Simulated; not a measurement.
## Electronic structure of B$_{23}$P$_{24}$C (cell charge −1, with a compensating background) (cell with a defect) in real space

```yaml
crystal:
  lattice:
    - [-3.19974, 5.54212, -5.30562]
    - [6.39949, 0.00000, -5.30562]
    - [-3.19974, -5.54212, -5.30562]
  atoms:
    - { symbol: C, position: [0.99951, 0.16618, 0.33284] }
    - { symbol: B, position: [0.66696, 0.33292, 0.49737] }
    - { symbol: B, position: [0.33180, 0.00181, 0.16591] }
    - { symbol: B, position: [0.16403, 0.83362, 0.49959] }
    - { symbol: B, position: [0.83258, 0.49846, 0.16847] }
    - { symbol: B, position: [0.49919, 0.66723, 0.33336] }
    - { symbol: B, position: [0.16625, 0.33070, 0.00029] }
    - { symbol: B, position: [0.83514, 0.99924, 0.66513] }
    - { symbol: B, position: [0.50056, 0.16669, 0.83253] }
    - { symbol: B, position: [0.00003, 0.66586, 0.83389] }
    - { symbol: B, position: [0.66673, 0.83340, 0.00006] }
    - { symbol: B, position: [0.33327, 0.49993, 0.66660] }
    - { symbol: B, position: [0.33070, 0.16690, 0.49929] }
    - { symbol: B, position: [0.00024, 0.33262, 0.66404] }
    - { symbol: B, position: [0.66794, 0.00168, 0.33502] }
    - { symbol: B, position: [0.49948, 0.83335, 0.66695] }
    - { symbol: B, position: [0.16595, 0.49737, 0.33357] }
    - { symbol: B, position: [0.83244, 0.66644, 0.50003] }
    - { symbol: B, position: [0.49977, 0.33337, 0.16577] }
    - { symbol: B, position: [0.16670, 0.99911, 0.83310] }
    - { symbol: B, position: [0.83501, 0.16836, 0.00127] }
    - { symbol: B, position: [0.33362, 0.66615, 0.00002] }
    - { symbol: B, position: [0.00169, 0.83460, 0.16834] }
    - { symbol: B, position: [0.66668, 0.50029, 0.83282] }
    - { symbol: P, position: [0.87725, 0.04392, 0.21058] }
    - { symbol: P, position: [0.54024, 0.20905, 0.37430] }
    - { symbol: P, position: [0.20942, 0.87510, 0.04137] }
    - { symbol: P, position: [0.04097, 0.70691, 0.37572] }
    - { symbol: P, position: [0.70803, 0.37608, 0.04177] }
    - { symbol: P, position: [0.37493, 0.54137, 0.20841] }
    - { symbol: P, position: [0.04238, 0.20764, 0.87357] }
    - { symbol: P, position: [0.70844, 0.87470, 0.54275] }
    - { symbol: P, position: [0.37471, 0.04174, 0.70826] }
    - { symbol: P, position: [0.87507, 0.54160, 0.70804] }
    - { symbol: P, position: [0.54202, 0.70868, 0.87535] }
    - { symbol: P, position: [0.20887, 0.37553, 0.54220] }
    - { symbol: P, position: [0.20502, 0.04279, 0.37414] }
    - { symbol: P, position: [0.87613, 0.20747, 0.53835] }
    - { symbol: P, position: [0.54191, 0.87687, 0.20917] }
    - { symbol: P, position: [0.37434, 0.70996, 0.54165] }
    - { symbol: P, position: [0.04081, 0.37168, 0.20946] }
    - { symbol: P, position: [0.70748, 0.54256, 0.37551] }
    - { symbol: P, position: [0.37590, 0.20885, 0.04081] }
    - { symbol: P, position: [0.04218, 0.87414, 0.70923] }
    - { symbol: P, position: [0.71021, 0.04250, 0.87525] }
    - { symbol: P, position: [0.20832, 0.54101, 0.87662] }
    - { symbol: P, position: [0.87584, 0.70858, 0.04354] }
    - { symbol: P, position: [0.54329, 0.37499, 0.70767] }
```

Theory: DFT PBE, scalar-relativistic, plane waves, PAW.

The density is the valence pseudo-density of a PAW calculation; it isn't the true density close to the nuclei.

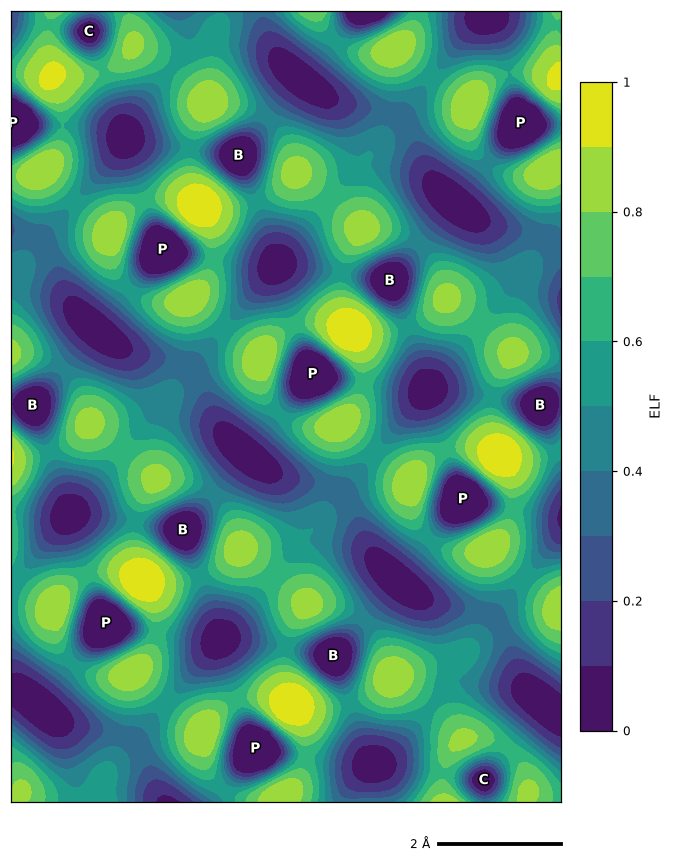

Figure 1. ELF on the (011̄) plane of the calculation cell.

What do the fields say about this system?

Answer. Atoms in the plane: C, B and P.
Atoms just off the plane (B, 0.9 Å away and P, 0.9 Å away) can leave unmarked features too.
P–C (1.95 Å): the ELF peaks at about 0.90 between the atoms.

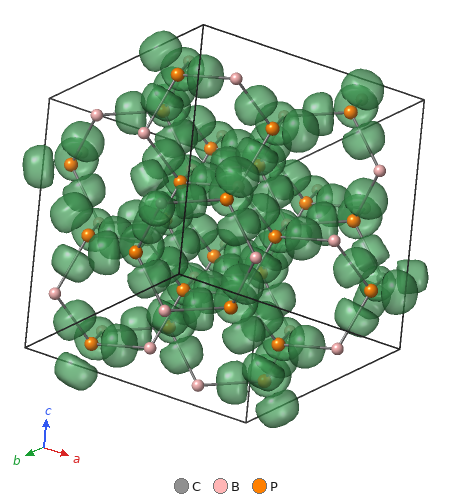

Figure 2. Isosurface of the electron localisation function at 0.75 (green), seen at an oblique angle. Only the valence region is drawn (cores and ρ < 0.01 e/Å³ removed). Sticks mark near contacts.

Identify the bonds, lone pairs and shells in this picture.

Answer. The ELF exceeds this value in 92 regions between bonded B–P atoms and four regions between bonded C–P atoms, counted in one cell of 48 atoms. Regions shared between cells count once.


P–C (1.94 Å): the ELF peaks at about 0.90 between the atoms. B–P (1.96 Å): the ELF peaks at about 0.95 between the atoms.

Does the calculation give a band gap?

Answer. It has no gap at the Fermi level at this level of theory.

Timing: a run of the PBE relaxation behind this (48 atoms in its input) needed 30 s of wall time on 4 threads of Arm Neoverse V1, with a peak memory of 1.1 GiB. The command was `dft run input.yaml --threads 4 --pin off --max-ram 6144MiB --backend cpu --events-out ev --progress --plain --runs-dir out`. The host was shared, and the program was a development build.
